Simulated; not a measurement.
## Molecular dynamics, with input and output: AlGaN₂ (part 1 of 3)

- system: AlGaN₂ (P3m1, 16 atoms in the cell)
- method: DFT PBEsol, scalar-relativistic, plane waves, PAW, no spin polarisation

The structure derives from a Materials Project entry. It belongs to a series of runs on one base structure; here: dynamics (NVT, Nosé–Hoover thermostat) at 2600 K, volume × 1.1. Figures and captions count atoms from 1; the log counts them from 0 in places.

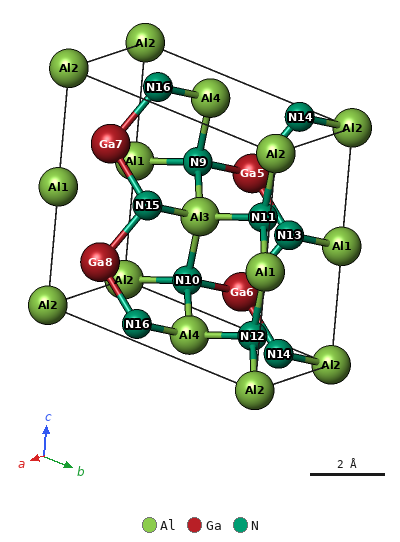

Fig. 1: The input geometry (ball-and-stick view of the cell of the calculation, seen slightly off an axis; atoms are numbered from 1 in the order of the input).

### Input file
```yaml
crystal:
  lattice:
    - [1.6234063655, 2.8118223063, -5.2614220481]
    - [1.6234063655, 2.8118223063, 5.2614220481]
    - [3.2468127309, -5.6236446127, 0.0]
  atoms:
    - { symbol: Al, position: [0.000368115, 0.999631885, 0.5] }
    - { symbol: Al, position: [0.000368115, 0.999631885, 0.0] }
    - { symbol: Al, position: [0.500368115, 0.499631885, 0.5] }
    - { symbol: Al, position: [0.500368115, 0.499631885, 0.0] }
    - { symbol: Ga, position: [0.0847462283, 0.5819204383, 0.6666666667] }
    - { symbol: Ga, position: [0.0847462283, 0.5819204383, 0.1666666667] }
    - { symbol: Ga, position: [0.5847462283, 0.0819204383, 0.6666666667] }
    - { symbol: Ga, position: [0.5847462283, 0.0819204383, 0.1666666667] }
    - { symbol: "N", position: [0.2774315133, 0.3892351533, 0.6666666667] }
    - { symbol: "N", position: [0.2774315133, 0.3892351533, 0.1666666667] }
    - { symbol: "N", position: [0.7774315133, 0.8892351533, 0.6666666667] }
    - { symbol: "N", position: [0.7774315133, 0.8892351533, 0.1666666667] }
    - { symbol: "N", position: [0.185920805, 0.814079195, 0.5] }
    - { symbol: "N", position: [0.185920805, 0.814079195, 0.0] }
    - { symbol: "N", position: [0.685920805, 0.314079195, 0.5] }
    - { symbol: "N", position: [0.685920805, 0.314079195, 0.0] }
basis:
  ecutwfc: 420
kpoints:
  mp_grid: { grid: [2, 2, 2], shift: [0.5, 0.5, 0.5] }
hamiltonian:
  xc: pbesol
scf:
  occupations: { method: fermi_dirac, width: 0.2241 }
  lower_state_search: "off"
  convergence: { dr2_threshold: 1.0e-07 }
output:
  forces: true
  stress: true
md:
  timestep: 2.0
  n_steps: 79
  ensemble: nvt_nose_hoover
  temperature: 2600.0
  initial_velocities: maxwell_boltzmann
  seed: 65692
```

Run as:
```bash
dft run input.yaml --threads 4 --pin off --max-ram 5120MiB --backend cpu --events-out ev --progress --plain --runs-dir out
```

### The program's output
```
Warning: md: disabling space-group detection — thermal motion breaks the input geometry's symmetry, so no spatial operation reduces the k-mesh or symmetrises the density; time reversal is kept, so that k and −k are solved as one point where they differ and the mesh holds both, and exact exchange and, on two spinor components, a DFT+U term hold to it where the run has them: on two components no moment then forms, and a state that bears one, which a typed moment (crystal.atoms[].spin; refused beside efield: under a hybrid functional) reaches, can lie lower, under hf by electronvolts; crystal.symmetry.detect: false (a key that needs symmetry detection or time reversal refuses this as the deck is read) with time_reversal: false beside it drops time reversal too
Warning: output.stress: scf.convergence.dr2_threshold = 1e-7 eV (the SCF's general default) is looser than the 1.6e-9 eV advised for a printed stress (1e-10 eV for each atom of the cell: 16). What an SCF threshold leaves in a stress goes as its square root, and in the free energy as the threshold itself, and one threshold admits the most on a small cell: of the crystals measured, under no hybrid functional and no lock of the moments, on runs that ended without the residual-converged pass, on stresses that held no estimate of that error, the worst erred by over 100 MPa in a component at 1e-7 eV an atom and by under 5 at 1e-10. Set scf.convergence.dr2_threshold to 1.6e-9 eV or tighter. The threshold is an SCF's pass mark: one that does not reach it within its budget of iterations ends unconverged, or closes short of it on a stop that the run arms, and scf.convergence.dr2_threshold's page says what that costs each kind of run
band count auto-derived: 71 (N_el = 104.0; filled up to band 52; 68 by the electrons, moments and atoms)
Engine: dft, aarch64-unknown-linux-gnu
Pseudopotentials: kind: paw
Pseudopotential: Al, paw, valence charge 3, recommended cutoff 420 eV (normal), Al.paw
Pseudopotential: Ga, paw, valence charge 13, recommended cutoff 420 eV (normal), Ga.paw
Pseudopotential: N, paw, valence charge 5, recommended cutoff 420 eV (normal), N.paw
Functional definition: PBEsol
  exchange = pbesol_x
  correlation = pbesol_c
Crystal: 16 atoms, lattice volume = 192.136 Å³
Basis set: ecut = 420 eV, 3737 PW (Γ), exchange–correlation on 90×90×90 points (8 copies of the dense FFT grid, shifted against one another)
Bands: 71, of which v1, the nominal top of the filled ones, is band 52 counted from 1 (51 counted from 0)
Symmetry: 1 space group operations
k-points: 4 of 8 (time reversal used)
Non-local potential: Al, projectors of the file, l = 0: 2, l = 1: 2, l = 2: 1
Non-local potential: Ga, projectors of the file, l = 0: 2, l = 1: 2, l = 2: 3, l = 3: 1
Non-local potential: N, projectors of the file, l = 0: 2, l = 1: 2, l = 2: 1
PAW form: soft (Blöchl's): semilocal exchange-correlation on the pseudo side does not see the compensation charge
PAW frozen core: Al, regenerated for the run's functional, and the local potential with it (the file was generated under x = pbe(κ = 0.804, μ = 0.2195149727645171), c = pbe(β = 0.06672455060314922))
PAW frozen core: Ga, regenerated for the run's functional, and the local potential with it (the file was generated under x = pbe(κ = 0.804, μ = 0.2195149727645171), c = pbe(β = 0.06672455060314922))
PAW frozen core: N, regenerated for the run's functional, and the local potential with it (the file was generated under x = pbe(κ = 0.804, μ = 0.2195149727645171), c = pbe(β = 0.06672455060314922))
PAW one-centre angular grid: Al, 110 points (default); XC on 64 Gauss nodes
PAW one-centre angular grid: Ga, 590 points (default); XC on 64 Gauss nodes
PAW one-centre angular grid: N, 110 points (default); XC on 64 Gauss nodes
Initial density: superposition of atomic densities (neutral atoms: chi_scale 0, normalization atom), corrected by the library's trained network
Initial wavefunctions: pseudopotential atomic-orbital guess
Functional: x = pbesol(κ = 0.804, μ = 0.12345679012345678), c = pbesol(β = 0.046)
SCF iter   1: F=—  HF=-20114.377693 eV  |F-HF|=—  |Δ(HF+E_count)|=         —  Δρ=1.23e-2  dr2=3.11e-1  ethr=1.77e-3  ⟨swp⟩=6.2  Hψ=1162  notcnv=0
preconditioner: auto → Resta (q_TF=auto, 2.463 Å⁻¹)  ε∞=4.2  [insulator: Δε(μ)=4.026 eV  Ē_g=15.307 eV  σ=0.224 eV  W_gap=1.00  n_scr=46 (ndim 8)  ℏωp=27.3 eV  f_vac=0.000  D(μ)=0.00/eV (n_scr^D=0)  ε∞_Penn≈4.2]
SCF iter   2: F=—  HF=-20114.304737 eV  |F-HF|=—  |Δ(HF+E_count)|=   7.30e-2  Δρ=4.41e-3  dr2=4.96e-2  ethr=2.99e-4  ⟨swp⟩=1.8  Hψ=370  notcnv=0
SCF iter   3: F=—  HF=-20114.292113 eV  |F-HF|=—  |Δ(HF+E_count)|=   1.26e-2  Δρ=9.79e-4  dr2=2.01e-3  ethr=4.77e-5  ⟨swp⟩=2.0  Hψ=375  notcnv=0
SCF iter   4: F=—  HF=-20114.291711 eV  |F-HF|=—  |Δ(HF+E_count)|=   4.02e-4  Δρ=4.13e-4  dr2=5.12e-4  ethr=1.93e-6  ⟨swp⟩=2.0  Hψ=389  notcnv=0
SCF iter   5: F=—  HF=-20114.291430 eV  |F-HF|=—  |Δ(HF+E_count)|=   2.82e-4  Δρ=1.21e-4  dr2=4.05e-5  ethr=4.93e-7  ⟨swp⟩=2.0  Hψ=485  notcnv=0
SCF iter   6: F=—  HF=-20114.291366 eV  |F-HF|=—  |Δ(HF+E_count)|=   6.36e-5  Δρ=3.21e-5  dr2=2.88e-6  ethr=3.89e-8  ⟨swp⟩=2.0  Hψ=372  notcnv=0
SCF iter   7: F=—  HF=-20114.291365 eV  |F-HF|=—  |Δ(HF+E_count)|=   8.83e-7  Δρ=7.49e-6  dr2=1.30e-7  ethr=2.77e-9  ⟨swp⟩=2.0  Hψ=372  notcnv=0
SCF iter   8: F=-20114.291365 eV  HF=-20114.291365 eV  |F-HF|=2.21e-9  |Δ(HF+E_count)|=   1.99e-8  Δρ=1.54e-6  dr2=4.94e-9  ethr=9.62e-11  ⟨swp⟩=4.0  Hψ=740  notcnv=0
SCF 1 converged in 8 iterations: F = -20114.291365 eV  dr2 = 4.94e-9
  greatest PAW one-centre occupation: 0.995 electrons in one spin orbital (limit 2), on the Ga atom at site 6 (counted from 0), in its partial waves of l = 2
md step     0: t =     0.00 fs  T =  2600.0 K  F+E_penalty+E_count = -20114.29136511 eV  E_kin = 5.041140 eV  conserved = -20109.25022515 eV  P_inst = -12.1550 GPa  (8 SCF iters)
Initial density: handed on by an earlier stage of this run
Initial wavefunctions: those handed on with the density
iter 1 solved again at ethr=6.16e-5 eV; its pass at ethr=3.10e-3 eV (dr2=6.40e-2 eV) is discarded
SCF iter   1: F=—  HF=-20114.147805 eV  |F-HF|=—  |Δ(HF+E_count)|=         —  Δρ=5.72e-3  dr2=6.46e-2  ethr=6.16e-5  ⟨swp⟩=1.0  Hψ=1570  notcnv=0
preconditioner: auto → Resta (q_TF=auto, 2.463 Å⁻¹)  ε∞=4.2  [insulator: Δε(μ)=3.993 eV  Ē_g=15.305 eV  σ=0.224 eV  W_gap=1.00  n_scr=46 (ndim 8)  ℏωp=27.3 eV  f_vac=0.000  D(μ)=0.00/eV (n_scr^D=0)  ε∞_Penn≈4.2]
SCF iter   2: F=—  HF=-20114.131811 eV  |F-HF|=—  |Δ(HF+E_count)|=   1.60e-2  Δρ=2.94e-3  dr2=1.71e-2  ethr=6.16e-5  ⟨swp⟩=1.0  Hψ=284  notcnv=0
SCF iter   3: F=—  HF=-20114.126654 eV  |F-HF|=—  |Δ(HF+E_count)|=   5.16e-3  Δρ=3.45e-4  dr2=2.72e-4  ethr=1.65e-5  ⟨swp⟩=2.0  Hψ=379  notcnv=0
SCF iter   4: F=—  HF=-20114.126654 eV  |F-HF|=—  |Δ(HF+E_count)|=   1.29e-8  Δρ=1.95e-4  dr2=5.38e-5  ethr=2.61e-7  ⟨swp⟩=2.0  Hψ=490  notcnv=0
SCF iter   5: F=—  HF=-20114.126620 eV  |F-HF|=—  |Δ(HF+E_count)|=   3.40e-5  Δρ=4.94e-5  dr2=8.28e-6  ethr=5.18e-8  ⟨swp⟩=2.0  Hψ=492  notcnv=0
SCF iter   6: F=—  HF=-20114.126575 eV  |F-HF|=—  |Δ(HF+E_count)|=   4.47e-5  Δρ=1.49e-5  dr2=9.08e-7  ethr=7.96e-9  ⟨swp⟩=2.2  Hψ=476  notcnv=0
SCF iter   7: F=-20114.126575 eV  HF=-20114.126575 eV  |F-HF|=1.11e-8  |Δ(HF+E_count)|=   1.43e-7  Δρ=2.78e-6  dr2=2.56e-8  ethr=9.62e-11  ⟨swp⟩=4.0  Hψ=895  notcnv=0
SCF 2 converged in 7 iterations: F = -20114.126575 eV  dr2 = 2.56e-8
md step     1: t =     2.00 fs  T =  2515.5 K  F+E_penalty+E_count = -20114.12657510 eV  E_kin = 4.877339 eV  conserved = -20109.24925235 eV  P_inst = -12.0412 GPa  (7 SCF iters)
[... from here on the SCF iterations and repeated set-up lines of each step are left out, up to the last step ...]
SCF 3 converged in 7 iterations: F = -20113.687398 eV  dr2 = 2.44e-8
md step     2: t =     4.00 fs  T =  2291.3 K  F+E_penalty+E_count = -20113.68739777 eV  E_kin = 4.442542 eV  conserved = -20109.24503012 eV  P_inst = -11.6656 GPa  (7 SCF iters)
SCF 4 converged in 7 iterations: F = -20113.045329 eV  dr2 = 2.02e-8
md step     3: t =     6.00 fs  T =  1964.3 K  F+E_penalty+E_count = -20113.04532904 eV  E_kin = 3.808516 eV  conserved = -20109.23752685 eV  P_inst = -11.1028 GPa  (7 SCF iters)
SCF 5 converged in 7 iterations: F = -20112.321510 eV  dr2 = 1.61e-8
md step     4: t =     8.00 fs  T =  1596.4 K  F+E_penalty+E_count = -20112.32150995 eV  E_kin = 3.095182 eV  conserved = -20109.22816218 eV  P_inst = -10.4880 GPa  (7 SCF iters)
SCF 6 converged in 6 iterations: F = -20111.662671 eV  dr2 = 4.01e-9
md step     5: t =    10.00 fs  T =  1261.6 K  F+E_penalty+E_count = -20111.66267106 eV  E_kin = 2.446145 eV  conserved = -20109.22010217 eV  P_inst = -9.9895 GPa  (6 SCF iters)
SCF 7 converged in 4 iterations: F = -20111.193044 eV  dr2 = 3.31e-8
md step     6: t =    12.00 fs  T =  1022.3 K  F+E_penalty+E_count = -20111.19304427 eV  E_kin = 1.982222 eV  conserved = -20109.21669551 eV  P_inst = -9.7493 GPa  (4 SCF iters)
SCF 8 converged in 4 iterations: F = -20110.965503 eV  dr2 = 4.05e-8
md step     7: t =    14.00 fs  T =   905.3 K  F+E_penalty+E_count = -20110.96550331 eV  E_kin = 1.755340 eV  conserved = -20109.21888729 eV  P_inst = -9.8259 GPa  (4 SCF iters)
SCF 9 converged in 4 iterations: F = -20110.947537 eV  dr2 = 3.19e-8
md step     8: t =    16.00 fs  T =   895.0 K  F+E_penalty+E_count = -20110.94753659 eV  E_kin = 1.735343 eV  conserved = -20109.22450354 eV  P_inst = -10.1730 GPa  (4 SCF iters)
SCF 10 converged in 5 iterations: F = -20111.051918 eV  dr2 = 1.92e-8
md step     9: t =    18.00 fs  T =   948.3 K  F+E_penalty+E_count = -20111.05191774 eV  E_kin = 1.838585 eV  conserved = -20109.23026806 eV  P_inst = -10.6733 GPa  (5 SCF iters)
SCF 11 converged in 7 iterations: F = -20111.184892 eV  dr2 = 9.10e-9
md step    10: t =    20.00 fs  T =  1017.9 K  F+E_penalty+E_count = -20111.18489226 eV  E_kin = 1.973694 eV  conserved = -20109.23405589 eV  P_inst = -11.1945 GPa  (7 SCF iters)
SCF 12 converged in 4 iterations: F = -20111.279789 eV  dr2 = 2.54e-8
md step    11: t =    22.00 fs  T =  1069.9 K  F+E_penalty+E_count = -20111.27978938 eV  E_kin = 2.074513 eV  conserved = -20109.23543136 eV  P_inst = -11.6333 GPa  (4 SCF iters)
SCF 13 converged in 3 iterations: F = -20111.306377 eV  dr2 = 6.58e-8
md step    12: t =    24.00 fs  T =  1088.3 K  F+E_penalty+E_count = -20111.30637746 eV  E_kin = 2.110147 eV  conserved = -20109.23494514 eV  P_inst = -11.9331 GPa  (3 SCF iters)
SCF 14 converged in 4 iterations: F = -20111.264557 eV  dr2 = 1.72e-8
md step    13: t =    26.00 fs  T =  1072.5 K  F+E_penalty+E_count = -20111.26455675 eV  E_kin = 2.079488 eV  conserved = -20109.23336550 eV  P_inst = -12.0795 GPa  (4 SCF iters)
SCF 15 converged in 4 iterations: F = -20111.173515 eV  dr2 = 4.24e-8
md step    14: t =    28.00 fs  T =  1031.9 K  F+E_penalty+E_count = -20111.17351494 eV  E_kin = 2.000839 eV  conserved = -20109.23130551 eV  P_inst = -12.0887 GPa  (4 SCF iters)
SCF 16 converged in 4 iterations: F = -20111.062248 eV  dr2 = 2.30e-8
md step    15: t =    30.00 fs  T =   981.3 K  F+E_penalty+E_count = -20111.06224796 eV  E_kin = 1.902569 eV  conserved = -20109.22918282 eV  P_inst = -11.9930 GPa  (4 SCF iters)
SCF 17 converged in 4 iterations: F = -20110.962573 eV  dr2 = 1.36e-8
md step    16: t =    32.00 fs  T =   936.7 K  F+E_penalty+E_count = -20110.96257344 eV  E_kin = 1.816107 eV  conserved = -20109.22730586 eV  P_inst = -11.8314 GPa  (4 SCF iters)
SCF 18 converged in 4 iterations: F = -20110.903835 eV  dr2 = 2.13e-8
md step    17: t =    34.00 fs  T =   913.2 K  F+E_penalty+E_count = -20110.90383534 eV  E_kin = 1.770646 eV  conserved = -20109.22593533 eV  P_inst = -11.6410 GPa  (4 SCF iters)
SCF 19 converged in 4 iterations: F = -20110.908403 eV  dr2 = 1.22e-8
md step    18: t =    36.00 fs  T =   922.5 K  F+E_penalty+E_count = -20110.90840328 eV  E_kin = 1.788610 eV  conserved = -20109.22533561 eV  P_inst = -11.4512 GPa  (4 SCF iters)
SCF 20 converged in 4 iterations: F = -20110.987242 eV  dr2 = 1.50e-8
md step    19: t =    38.00 fs  T =   970.2 K  F+E_penalty+E_count = -20110.98724242 eV  E_kin = 1.881163 eV  conserved = -20109.22582521 eV  P_inst = -11.2772 GPa  (4 SCF iters)
SCF 21 converged in 7 iterations: F = -20111.134887 eV  dr2 = 1.39e-8
md step    20: t =    40.00 fs  T =  1053.7 K  F+E_penalty+E_count = -20111.13488688 eV  E_kin = 2.043107 eV  conserved = -20109.22776426 eV  P_inst = -11.1149 GPa  (7 SCF iters)
SCF 22 converged in 4 iterations: F = -20111.324463 eV  dr2 = 1.16e-8
md step    21: t =    42.00 fs  T =  1159.4 K  F+E_penalty+E_count = -20111.32446310 eV  E_kin = 2.248032 eV  conserved = -20109.23126371 eV  P_inst = -10.9381 GPa  (4 SCF iters)
SCF 23 converged in 4 iterations: F = -20111.507324 eV  dr2 = 2.13e-8
md step    22: t =    44.00 fs  T =  1262.8 K  F+E_penalty+E_count = -20111.50732384 eV  E_kin = 2.448347 eV  conserved = -20109.23554911 eV  P_inst = -10.7030 GPa  (4 SCF iters)
SCF 24 converged in 4 iterations: F = -20111.626064 eV  dr2 = 2.65e-8
md step    23: t =    46.00 fs  T =  1335.1 K  F+E_penalty+E_count = -20111.62606356 eV  E_kin = 2.588582 eV  conserved = -20109.23847365 eV  P_inst = -10.3704 GPa  (4 SCF iters)
SCF 25 converged in 4 iterations: F = -20111.646531 eV  dr2 = 4.60e-8
```

The PBEsol dynamics run behind this (16 atoms in its input) needed 3.2 min of wall time on 4 threads (processor not recorded). The program was a development build.
